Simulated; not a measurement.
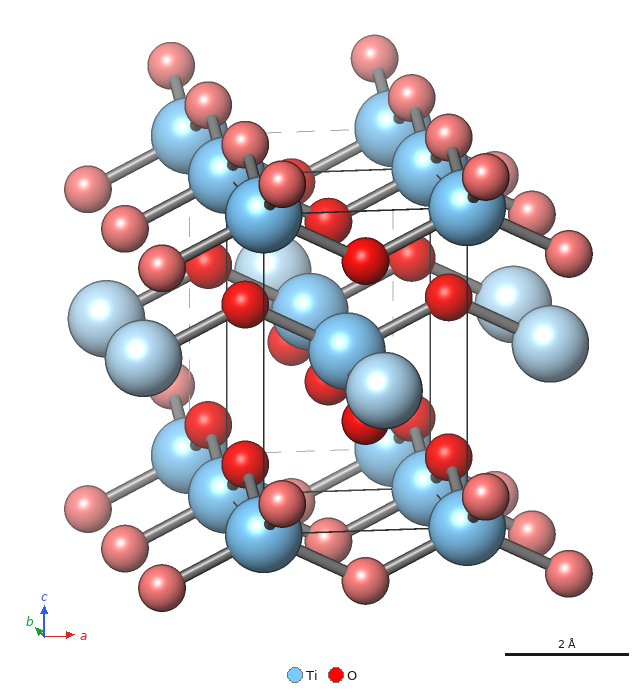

The figure gives a ball-and-stick picture of the atoms, viewed slightly off an axis. The solid box is one conventional unit cell, and 1×2×1 cells are shown. The bonded neighbours beyond the faces are included, in fainter colours. Cell: a = 3.389 Å, b = 3.389 Å, c = 5.341 Å, α = 90.00°, β = 90.00°, γ = 90.00°.

Characterise what is shown.

- The compound is TiO2.
- The structure has P4_2/nmc (No. 137) symmetry and a primitive tetragonal lattice.
- Content of the cell: 2 Ti, 4 O (Z = 2).
- Going by the bonds shown, the numbers of neighbours are Ti 4 and O 2. Not all metal-metal contacts are counted.

Origin of the cell: a structure listed in the Materials Project, with elements exchanged, so it need not be a known form of the compound. Earlier steps of the study may have refined or changed the cell and positions. A calculation with the program used it as input.

Cost: the run behind this (6 atoms in its input, 2 SCF iterations) took 14 s of wall time on one thread of Intel Xeon Platinum 8259CL (Skylake/Cascade Lake), with a peak memory of 0.41 GiB. The host was shared, so the time is rough. The program was a development build.
